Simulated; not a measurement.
**Geometry relaxation of W (part 2 of 3)**

W (slab, 20 atoms in the cell); DFT PBE+D3(BJ), scalar-relativistic, plane waves, PAW, no spin polarisation; cutoff 420 eV, 3×3×1 k-mesh, Gaussian smearing of 0.1 eV. The structure derives from an entry of the Crystallography Open Database. The input holds or restrains some coordinates. It belongs to a series of runs on one base structure; here: clean slab, lower planes held.

Geometry of the input (Å; fractional positions):
```
6.3187  0.0000  0.0000
0.0000  6.3187  0.0000
0.0000  0.0000  22.3187
W  0.2500  0.7500  0.3584
W  0.2500  0.2500  0.3584
W  0.7500  0.7500  0.3584
W  0.7500  0.2500  0.3584
W  0.5000  0.5000  0.4292
W  0.5000  0.0000  0.4292
W  0.0000  0.5000  0.4292
W  0.0000  0.0000  0.4292
W  0.7500  0.2500  0.5000
W  0.7500  0.7500  0.5000
W  0.2500  0.2500  0.5000
W  0.2500  0.7500  0.5000
W  0.0000  0.0000  0.5708
W  0.0000  0.5000  0.5708
W  0.5000  0.0000  0.5708
W  0.5000  0.5000  0.5708
W  0.2500  0.7500  0.6416
W  0.2500  0.2500  0.6416
W  0.7500  0.7500  0.6416
W  0.7500  0.2500  0.6416
```

Output, continued
```
SCF iter   1: F=—  HF=-207684.988655 eV  |F-HF|=—  |Δ(HF+E_count)|=         —  Δρ=3.75e-6  dr2=2.84e-7  ethr=1.02e-10  p=0.034 e·Å  D=6.99e-3 V/Å  ΔV_dip=-0.16 eV  dr2_dipole=1.04e-8  V_vac-E_F(+/−)=4.07/4.22 eV  ⟨swp⟩=1.0  Hψ=1188  notcnv=0
efield: sawtooth ramp at fractional position 0.9800 (handed on by an earlier solve), width 0.0400; the density the first Hamiltonian is built on has a dipole p = 0.034 e·Å; the dipole correction subtracts the counter field D = 6.99e-3 V/Å, which shifts the + side's vacuum level by -0.16 eV against the − side's; the planar-averaged density in the ramp window peaks in size at 8.4e-7 e/Å³
preconditioner: auto → LDOS  [metal: Δε(μ)=0.011 eV  Ē_g=4.260 eV  σ=0.100 eV  W_gap=0.06  n_scr=178 (ndim 8)  ℏωp=13.6 eV  f_vac=0.550  D(μ)=28.34/eV (n_scr^D=220)  β→1.0]
SCF iter   2: F=—  HF=-207684.988685 eV  |F-HF|=—  |Δ(HF+E_count)|=   3.06e-5  Δρ=2.75e-6  dr2=2.05e-7  ethr=1.01e-10  p=0.035 e·Å  D=7.02e-3 V/Å  ΔV_dip=-0.16 eV  dr2_dipole=2.07e-8  V_vac-E_F(+/−)=4.07/4.22 eV  ⟨swp⟩=2.7  Hψ=823  notcnv=0
SCF iter   3: F=-207684.988685 eV  HF=-207684.988685 eV  |F-HF|=2.46e-8  |Δ(HF+E_count)|=   8.64e-9  Δρ=9.17e-7  dr2=3.60e-8  ethr=3.57e-11  p=0.035 e·Å  D=7.02e-3 V/Å  ΔV_dip=-0.16 eV  dr2_dipole=2.23e-9  V_vac-E_F(+/−)=4.07/4.22 eV  ⟨swp⟩=11.0  Hψ=4007  notcnv=0
SCF 6 converged in 3 iterations: F = -207684.988685 eV  dr2 = 3.60e-8
relax step   6: F+E_penalty+E_count = -207684.98868537 eV  Δ(F+E_penalty+E_count) = -1.282e-7 eV  max|allowed force component| = 4.291e-3 eV/Å  Δτ_max = 0.0000 Å  (3 SCF iters, accepted)
```

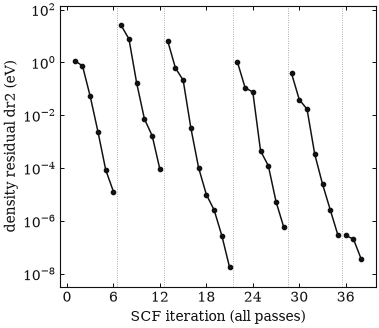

**Figure 1.** Convergence of the self-consistent field: density residual dr2 against the SCF iteration. The dotted lines part the SCF passes of the relaxation: geometry steps, rejected trials and re-solves on a re-selected basis. The 6 passes take 3 to 9 iterations each, 38 in all.

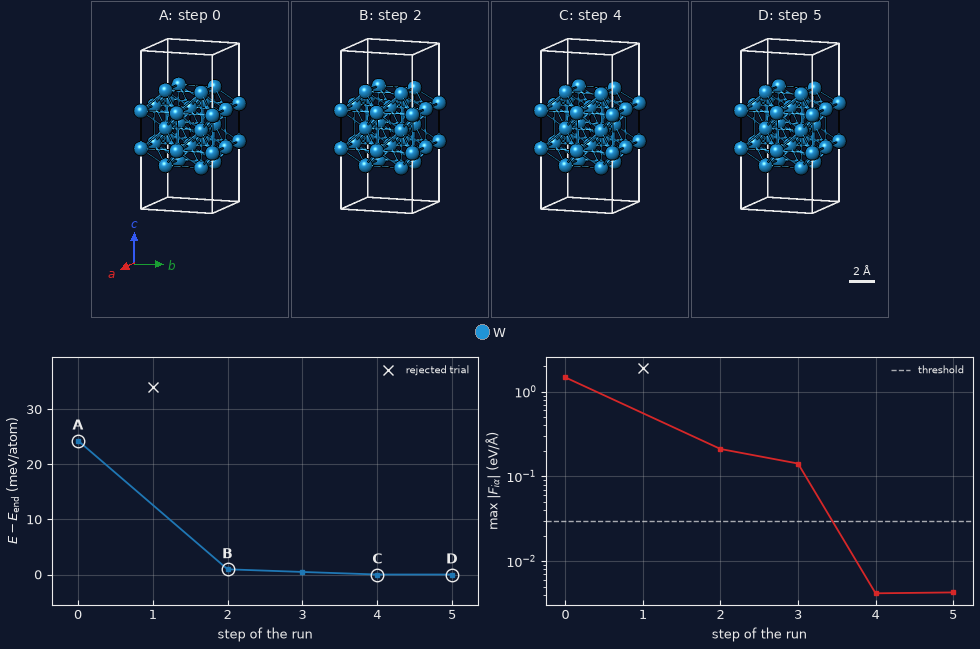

**Figure 2.** Frames of the restrained relaxation (ball-and-stick view of the cell of the calculation, with the vacuum cut short, seen slightly off an axis) above the curves, on which the letters mark them (the first geometry is step 0 here and step 1 in the log).

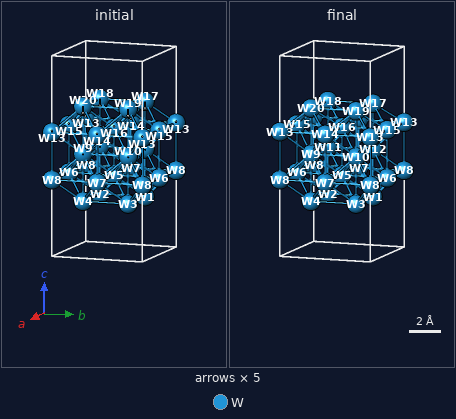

**Figure 3.** Before (left) and after (right) the restrained relaxation, at one scale (ball-and-stick view of the cell of the calculation, with the vacuum cut short, seen slightly off an axis). The white arrows give the displacements, magnified 5 times. The energy falls by 24.3 meV per atom in 5 geometry steps. The largest force component left free by the constraints goes from 1.5 to 0.0043 eV/Å. The line search rejected the trial step at point 1 (counted from 0) and went back. The largest moves, 0.13 Å, are those of W17, W18, W19 and W20. The cell doesn't change. Distances before and after: W10–W19 3.159 → 3.052 Å, W13–W17 2.736 → 2.640 Å, W5–W16 3.159 → 3.198 Å, W10–W13 2.736 → 2.774 Å. (Atoms are counted from 1 in the order of the input.)

```
WARN: The output density's exchange-correlation potential varies sharply where the density is thin. Do not read a vacuum level from v_tot or v_xc, or from such a field of the output density. On a cell that repeats whose density bears no net charge and no dipole along the vacuum's axis use v_es (v_loc + v_h of the components); under efield.dipole_correction with no amplitude use v_es + v_field, which holds any external_charges[].barrier, or the levels of the report's work_function block, which leave it out; under a non-zero efield.amplitude the vacuum is tilted and has no level; on a cell that repeats and bears such a dipole with no correction it is tilted too, and efield.dipole_correction with no amplitude gives each side of its ramp a level where efield: is served; in a cell that repeats whose density bears a net charge (total_charge, or a fill off its count) it is curved and has none; of a slab under crystal.periodic whose density bears no net charge use v_es, which has a level on each side, short of where the two are joined; of another it falls or rises all the way out and has none; of a slab beside external_charges read slab_vacuum_level instead, which it has where they leave it neutral. The grid or the basis barely resolves most such structure, and the values can differ between equally converged runs; as a rule a tighter scf.convergence.dr2_threshold does not remove it. Where the density itself ripples (under the LDA too) a higher basis.ecutwfc lessens it. The files hold the spikes' plane waves up to the density's cutoff. Files: v_tot_of_output_density and the like, and their columns of v_z.tsv (output.write_potential); v_xc_of_output_density and the like, and their columns of v_comp_z.tsv (output.write_potential_components). Measured: with its Gaussian average of σ = 0.25 Å subtracted twice, the exchange-correlation potential is over 0.1 eV at 328 of the grid points where the equally averaged density (valence and model cores) is under 1e-3 e/Å³, and 0.723 eV at the most among them, at an averaged density of 5.1e-8 e/Å³. The input density's (outcome.potential() and, of a run that writes arrays, v_tot and v_xc) is over 0.1 eV, so measured, at 1 points of its own thin density, 0.107 eV at the most. See output.write_potential in the manual, Limitations
SCF converged after 3 iterations
Free energy (F): -207684.988685 eV
Harris-Foulkes:  -207684.988685 eV  (|F-HF|=2.46e-8)
Internal energy: -207684.846988 eV  (E = F + TS)
E sigma→0 (E₀):  -207684.917836 eV
Entropy (-TS):   -0.141698 eV (-7.085 meV/atom)
Fermi energy:    5.453242 eV
Dipole field:    D = 0.006987 V/Å  (p = 0.034407 e·Å, saw-weighted, corrected)
Work function:   Φ+ = 4.0681 eV   Φ− = 4.2240 eV
Levels:          The Fermi level and band energies are counted from a zero that moves with the ramp; work functions are not
--- Per-component energies (eV) ---
  E_band       = -6358.139439
  E_kinetic    = 8963.774159
  E_local      = -293875.110651  (includes V_loc(G=0)·N_el)
  E_nonlocal   = 32.484561
  E_hartree    = 142881.450049
  E_xc         = -5312.315083
  E_vxc        = -4740.891978  (∫ρ·V_xc dr)
  E_paw        = -171252.315405  (= ΣΔE_a)
  E_vpaw       = -2501.326742  (= ΣTr[D̂ρ^β])
  E_aug_tail   = -0.001150  (compensation charges beyond the density's cutoff)
  E_efield     = 0.000120  (sawtooth field / dipole correction)
  E_vefield    = 0.047895  (∫n·V_field dr)
  E_ewald      = 110886.628340
  E_disp       = -9.441928  (pairwise vdW)
  E_smearing   = -0.141698  (= −TS)
  E_closure    = 0.000000  (closes the sum)
  Σ components = -207684.988685   (vs F -207684.988685, Δ=0.00e0)
--- Forces (eV/Å), atoms counted from 1 ---
  atom   1  W      0.00000000    -0.00000000     1.29664706
  atom   2  W      0.00000000    -0.00000000     1.29664706
  atom   3  W      0.00000000    -0.00000000     1.29664706
  atom   4  W      0.00000000    -0.00000000     1.29664706
  atom   5  W      0.00000000    -0.00000000    -1.30219130
  atom   6  W      0.00000000     0.00000000    -1.30219130
  atom   7  W     -0.00000000    -0.00000000    -1.30219130
  atom   8  W      0.00000000    -0.00000000    -1.30219130
  atom   9  W      0.00000000    -0.00000000     0.00429094
  atom  10  W      0.00000000     0.00000000     0.00429094
  atom  11  W      0.00000000    -0.00000000     0.00429094
  atom  12  W      0.00000000    -0.00000000     0.00429094
  atom  13  W      0.00000000    -0.00000000     0.00265740
  atom  14  W     -0.00000000     0.00000000     0.00265740
  atom  15  W      0.00000000     0.00000000     0.00265740
  atom  16  W      0.00000000     0.00000000     0.00265740
  atom  17  W      0.00000000    -0.00000000    -0.00131456
  atom  18  W      0.00000000    -0.00000000    -0.00131456
  atom  19  W      0.00000000    -0.00000000    -0.00131456
  atom  20  W     -0.00000000     0.00000000    -0.00131456
  max |Σ_I F_I| component: 3.58e-4 eV/Å
--- Band table (eV) ---
  k-point 0: bands = ["-68.6048", "-68.5641", "-68.5641", "-68.5548", "-68.5357", "-68.5151", "-68.5151", "-68.5063", "-68.3988", "-68.3476", "-68.3476", "-68.3381", "-68.3225", "-68.3104", "-68.3104", "-68.3012", "-68.2966", "-68.2966", "-68.2869", "-68.2160", "-33.4351", "-33.4351", "-33.3972", "-33.3972", "-33.3354", "-33.3354", "-33.1655", "-33.1655", "-33.1249", "-33.1249", "-33.0908", "-33.0231", "-33.0231", "-33.0062", "-33.0037", "-33.0037", "-32.9368", "-32.9069", "-32.8302", "-32.8302",
      "-32.8183", "-32.8103", "-32.8103", "-32.8024", "-32.8024", "-32.7581", "-32.7581", "-32.7088", "-32.7088", "-32.6685", "-32.6096", "-32.6057", "-32.6057", "-32.5600", "-32.5600", "-32.5349", "-32.5349", "-32.5043", "-32.5043", "-32.4989", "-32.4870", "-32.4055", "-32.4055", "-32.3972", "-32.3972", "-32.3486", "-32.3486", "-32.2684", "-32.2684", "-32.2524", "-32.2524", "-32.2291", "-32.2261", "-32.2261", "-32.1184", "-32.1184", "-32.0834", "-32.0834", "-32.0831", "-32.0831",
      "-3.4177", "-1.5679", "-0.4790", "-0.4790", "-0.3573", "-0.3573", "-0.1688", "-0.0221", "0.0774", "0.1515", "0.2581", "0.2581", "0.6757", "1.0638", "1.1262", "1.1262", "1.1717", "1.1717", "1.3572", "1.4430", "1.9613", "1.9613", "2.0757", "2.3011", "2.3011", "2.4534", "2.4534", "2.5017", "2.5017", "2.7864", "2.7864", "2.9638", "3.0170", "3.0498", "3.0498", "3.1861", "3.1861", "3.5681", "3.5681", "3.9987",
      "3.9987", "4.0154", "4.0154", "4.3146", "4.3146", "4.3175", "4.3175", "4.4647", "4.4647", "4.5396", "4.7653", "4.7653", "5.0553", "5.1871", "5.1871", "5.1888", "5.4029", "5.4565", "5.4565", "5.4633", "5.5065", "5.5065", "5.6530", "5.6530", "6.4396", "6.4396", "6.7400", "6.7400", "6.9829", "6.9829", "7.0115", "7.0115", "7.1153", "7.1153", "7.1543", "7.1543", "7.1626", "7.1855", "7.1855", "7.2163",
      "7.2249", "7.3725", "7.6791", "7.6791", "7.8093", "7.8093", "8.0213", "8.1226"]
  k-point 1: bands = ["-68.5948", "-68.5744", "-68.5618", "-68.5571", "-68.5313", "-68.5212", "-68.5129", "-68.5085", "-68.3859", "-68.3510", "-68.3452", "-68.3405", "-68.3401", "-68.3278", "-68.3081", "-68.3035", "-68.2942", "-68.2893", "-68.2581", "-68.2270", "-33.3768", "-33.3630", "-33.3265", "-33.3163", "-33.2852", "-33.2804", "-33.2340", "-33.2043", "-33.1849", "-33.1644", "-33.0839", "-33.0801", "-33.0141", "-32.9928", "-32.9883", "-32.9843", "-32.9761", "-32.9673", "-32.8938", "-32.8549",
      "-32.8239", "-32.8114", "-32.8099", "-32.8088", "-32.8030", "-32.7595", "-32.7495", "-32.7447", "-32.7240", "-32.7109", "-32.6632", "-32.6493", "-32.6463", "-32.5985", "-32.5760", "-32.5593", "-32.5554", "-32.5371", "-32.4268", "-32.4078", "-32.4036", "-32.3861", "-32.3785", "-32.3292", "-32.3215", "-32.3192", "-32.3149", "-32.3122", "-32.3043", "-32.2675", "-32.2642", "-32.2147", "-32.1925", "-32.1734", "-32.1391", "-32.1337", "-32.1306", "-32.1223", "-32.0941", "-32.0934",
      "-2.8064", "-1.3099", "-1.1463", "-0.5394", "0.0935", "0.1505", "0.1544", "0.2540", "0.2892", "0.3712", "0.5488", "0.6199", "0.8511", "0.9462", "1.0783", "1.1427", "1.1572", "1.4508", "1.4578", "1.4991", "1.7582", "1.9176", "1.9381", "2.2435", "2.2528", "2.2690", "2.4006", "2.4534", "2.5472", "2.6286", "2.8560", "2.9835", "2.9844", "3.0042", "3.1266", "3.2232", "3.2440", "3.3863", "3.5599", "3.6601",
      "3.7020", "3.8382", "3.8634", "3.8648", "3.9255", "4.0374", "4.1333", "4.3448", "4.3723", "4.3894", "4.6174", "4.6303", "4.6563", "4.7360", "4.8648", "4.8921", "5.3698", "5.4165", "5.5005", "5.5759", "5.5902", "5.7606", "5.8075", "5.8498", "5.9093", "5.9765", "6.2174", "6.2717", "6.4412", "6.5173", "6.5709", "6.6891", "6.7042", "6.7382", "6.7521", "6.7655", "6.8996", "7.0427", "7.0468", "7.2519",
      "7.2566", "7.2797", "7.3505", "7.4578", "7.6001", "7.6373", "7.6802", "7.8627"]
  k-point 2: bands = ["-68.5866", "-68.5701", "-68.5701", "-68.5614", "-68.5272", "-68.5181", "-68.5181", "-68.5118", "-68.3742", "-68.3431", "-68.3431", "-68.3403", "-68.3400", "-68.3400", "-68.3315", "-68.3225", "-68.2744", "-68.2621", "-68.2621", "-68.2361", "-33.3104", "-33.3104", "-33.3055", "-33.2512", "-33.2512", "-33.2304", "-33.1981", "-33.1923", "-33.1333", "-33.1217", "-33.1217", "-33.1184", "-33.0515", "-33.0458", "-32.9996", "-32.9996", "-32.9754", "-32.9754", "-32.9681", "-32.8895",
      "-32.8846", "-32.8782", "-32.8299", "-32.8299", "-32.8076", "-32.7598", "-32.7590", "-32.7590", "-32.7422", "-32.6866", "-32.6866", "-32.6673", "-32.6575", "-32.6505", "-32.6106", "-32.6106", "-32.4485", "-32.4485", "-32.4382", "-32.4076", "-32.3795", "-32.3795", "-32.3632", "-32.3437", "-32.3305", "-32.3282", "-32.2927", "-32.2927", "-32.2880", "-32.2768", "-32.2768", "-32.2529", "-32.1518", "-32.1498", "-32.1498", "-32.1376", "-32.1188", "-32.1188", "-32.1100", "-32.0925",
      "-2.2350", "-0.8708", "-0.8708", "-0.6457", "-0.1986", "0.1002", "0.1002", "0.7914", "0.8385", "0.8385", "0.8634", "0.8864", "1.1656", "1.3571", "1.4965", "1.4965", "1.5438", "1.5438", "1.6400", "1.6527", "1.7501", "1.7501", "1.8243", "1.8437", "2.2534", "2.3279", "2.3279", "2.5053", "2.6263", "2.6263", "2.7168", "2.7321", "2.8570", "2.9372", "2.9601", "2.9601", "3.0174", "3.0948", "3.0948", "3.1534",
      "3.1772", "3.3158", "3.4595", "3.5216", "3.5216", "3.5816", "3.6241", "3.6241", "3.8357", "4.1534", "4.1534", "4.5074", "4.8881", "4.8881", "4.9910", "5.0310", "5.0310", "5.1399", "5.2641", "5.2641", "5.3381", "5.3459", "5.4450", "5.6078", "5.6268", "5.6991", "5.7259", "5.7259", "6.3381", "6.4252", "6.5418", "6.5418", "6.7155", "6.8615", "6.8615", "7.0065", "7.0332", "7.0376", "7.0376", "7.1850",
      "7.3471", "7.3471", "7.5541", "7.5654", "7.7708", "7.7708", "8.0323", "8.0328"]
--- Relaxed structure (6 steps of the walk, 5 accepted, 0 SCFs on fresh bases) ---
  F+E_penalty+E_count = -207684.98868537 eV   max|allowed force component| = 4.291e-3 eV/Å
  atoms:
    - { symbol: W, position: [0.25, 0.75, 0.358443014] }
    - { symbol: W, position: [0.25, 0.25, 0.358443014] }
    - { symbol: W, position: [0.75, 0.75, 0.358443014] }
    - { symbol: W, position: [0.75, 0.25, 0.358443014] }
    - { symbol: W, position: [0.5, 0.5, 0.42922150700000006] }
    - { symbol: W, position: [0.5, 0.0, 0.42922150700000006] }
    - { symbol: W, position: [0.0, 0.5, 0.42922150700000006] }
    - { symbol: W, position: [0.0, 0.0, 0.42922150700000006] }
    - { symbol: W, position: [0.75, 0.25, 0.4988136946934636] }
    - { symbol: W, position: [0.75, 0.75, 0.4988136946934636] }
    - { symbol: W, position: [0.25, 0.25, 0.4988136946934636] }
    - { symbol: W, position: [0.25, 0.75, 0.4988136946934636] }
    - { symbol: W, position: [-3.5051544290690417e-34, 5.333930652931151e-35, 0.5725173934588592] }
    - { symbol: W, position: [-2.2859702798276357e-34, 0.5, 0.5725173934588592] }
    - { symbol: W, position: [0.5, 3.0479603731035144e-35, 0.5725173934588592] }
    - { symbol: W, position: [0.5, 0.5, 0.5725173934588592] }
    - { symbol: W, position: [0.25, 0.75, 0.6355471228676485] }
    - { symbol: W, position: [0.25, 0.25, 0.6355471228676485] }
    - { symbol: W, position: [0.75, 0.75, 0.6355471228676485] }
    - { symbol: W, position: [0.75, 0.25, 0.6355471228676485] }
```

A run of the PBE+D3(BJ) relaxation behind this (20 atoms in its input) needed 74 s of wall time on 4 threads of Intel Xeon Platinum 8259CL (Skylake/Cascade Lake), with a peak memory of 2.1 GiB. The command was `dft run input.yaml --threads 4 --pin off --max-ram 10240MiB --backend cpu --events-out ev --progress --plain --runs-dir out`. The host was shared, so the time is rough. The program was a development build.
